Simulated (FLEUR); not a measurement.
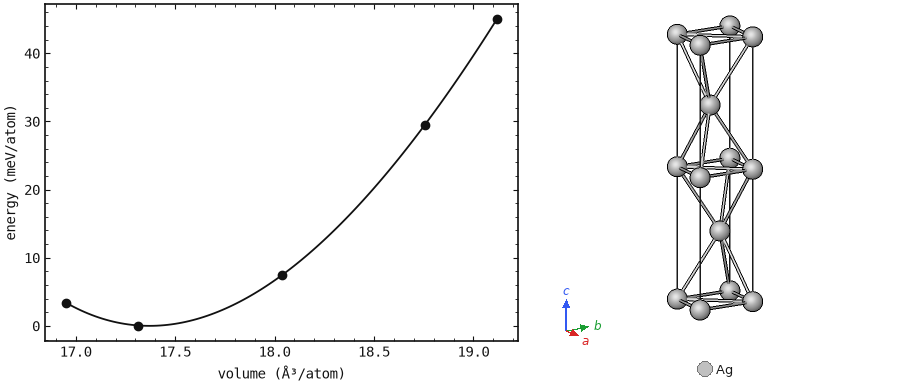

The plot gives the computed energy against volume for Ag, space group P6_3/mmc (No. 194). The conventional cell is drawn beside the plot.

Starting cell:
```
Ag
1.0
     2.88620    0.00000    0.00000
    -1.44310    2.49952    0.00000
     0.00000    0.00000   10.00000
Ag
4
Direct
  0.00000 0.00000 0.50000
  0.00000 0.00000 0.00000
  0.66667 0.33333 0.75000
  0.33333 0.66667 0.25000
```

Computed with FLEUR MaX-R8.1 (later development tree): all-electron LAPW DFT, no spin polarisation; energies at scaled volumes of the given cell, shape and fractions fixed, counted from the fit's minimum, third-order Birch-Murnaghan fit. Level: r2SCAN.

```
         setting                         value
          k mesh                       11×11×3
     occupations                   Fermi–Dirac
  smearing width                       0.05 eV
      potentials                  all electron
program settings  basis FLAPW, kmax 4.1 1/bohr
```

Question: What equilibrium volume and bulk modulus follow from the curve?

Answer: A third-order Birch–Murnaghan fit gives V0 = 17.37 Å³/atom, B0 = 102 GPa and B′ = 5.6.

Note: the atomic fractions, and in a volume scan the shape, are frozen while scaling, which makes layered, chain and framework solids too stiff.
